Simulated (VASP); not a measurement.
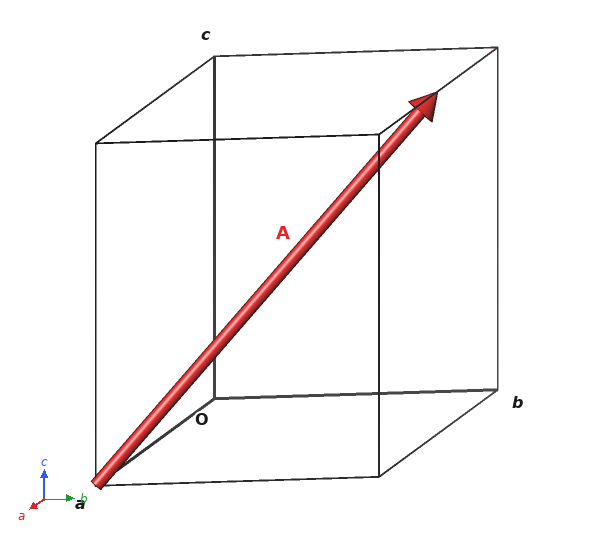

For SnAu, an entry of the Crystallography Open Database, as set up for an electronic-structure calculation: the arrow starts at a corner of the unit cell and ends on its surface; where a tip isn't a corner, dashed lines run from it parallel to the axes. All values are computed from the atomic coordinates in the standard setting (tolerance 0.002 Å).

a = 4.314 Å, b = 4.314 Å, c = 5.512 Å, α = 90.00°, β = 90.00°, γ = 120.00°.

Index the direction.

Arrow A runs from (1, 0, 0) to (1/2, 1, 1), so [−1 2 2], in four indices [−4 5 −1 6].

How long is the vector ua + vb + wc?

15.868 Å.

In P6₃/mmc, No. 194, how many directions are equivalent to A (Laue class 6/mmm, both senses counted)?

24.

Timing: the PBE single point behind this (4 atoms in its input) took 38 s on one MPI rank of Intel Xeon Platinum 8488C (Sapphire Rapids). Launch command: `mpirun -np 1 vasp_std > vasp.out`. The host was shared with other jobs.
